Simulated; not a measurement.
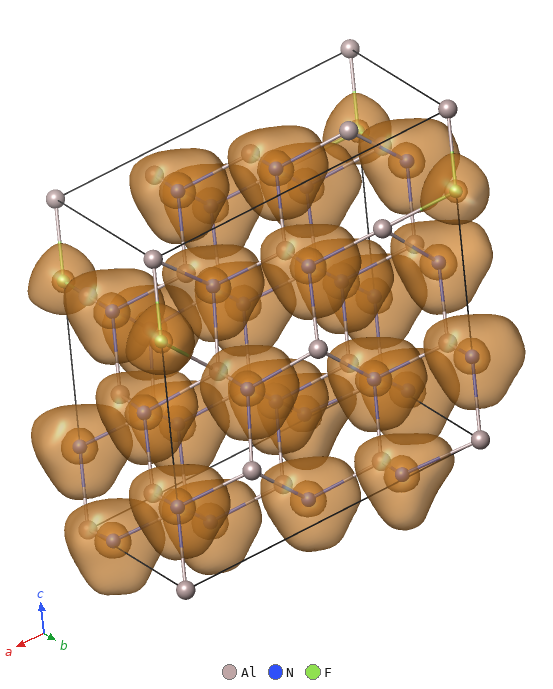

Figure. Al16N16F (cell with a defect). Isosurface of the ELF at 0.65 (orange), seen at an oblique angle. Only the valence region is drawn (cores and ρ < 0.01 e/Å³ removed). Sticks mark near contacts.

The SCF solution may not be the lowest one; spin-polarised.

All numbers below come from DFT PBE, scalar-relativistic, plane waves, PAW.

```
CELL_PARAMETERS angstrom
4.40317 -4.40317 4.40317
-4.40317 4.40317 4.40317
-4.40317 -4.40317 -4.40317
ATOMIC_POSITIONS crystal
Al 0.25301 0.74795 0.00354
Al 0.49622 0.74860 0.75140
Al 0.75201 0.75185 0.50265
Al 0.00099 0.00053 0.00030
Al 0.24994 0.00075 0.75164
Al 0.00093 0.74870 0.24682
Al 0.74821 0.25254 0.00335
Al 0.49620 0.00059 0.49934
Al 0.74884 0.00068 0.24675
Al 0.00093 0.24949 0.75134
Al 0.50569 0.50530 0.00417
Al 0.25296 0.25271 0.49880
Al 0.74905 0.49596 0.75154
Al 0.50573 0.25330 0.25619
Al 0.00099 0.49602 0.49965
Al 0.25372 0.50527 0.25613
N 0.26463 0.00061 0.01507
N 0.50085 0.00063 0.75143
N 0.73730 0.00060 0.48779
N 0.00096 0.26409 0.01492
N 0.26458 0.26420 0.75145
N 0.00094 0.00064 0.25134
N 0.75102 0.50061 0.00151
N 0.50097 0.25069 0.50151
N 0.75110 0.25077 0.25147
N 0.00099 0.50052 0.75148
N 0.50096 0.75058 0.00140
N 0.25088 0.50064 0.50139
N 0.73734 0.73699 0.75140
N 0.50107 0.50073 0.25155
N 0.00095 0.73715 0.48799
N 0.25084 0.75050 0.25144
F 0.00096 0.00067 0.75148
```

### Identify the bonds, lone pairs and shells in this picture.

The ELF exceeds this value in 16 regions on N in which the atom's valence shell and bonds are merged and one region wrapped around F (its valence shell), counted in one cell of 33 atoms. Any copies at cell faces, edges or corners count once. Along the contacts the grid gives the following. Al–N (1.87 Å): the ELF peaks at about 0.90 in the valence shell of N, 0.7 Å from its nucleus, and is about 0.85 at the midpoint. Al–F (1.90 Å): the ELF peaks at about 0.85 in the valence shell of F, 0.6 Å from its nucleus, and is about 0.55 at the midpoint.

Time and hardware: the PBE relaxation behind this (33 atoms in its input) took 94 s of wall time on 4 threads of virtual AMD Turin (Zen 5), with a peak memory of 1.4 GiB. Launch command: `dft run input.yaml --threads 4 --pin off --max-ram 10240MiB --backend cpu --events-out ev --progress --plain --runs-dir out`. The host was shared, and the program was a development build.
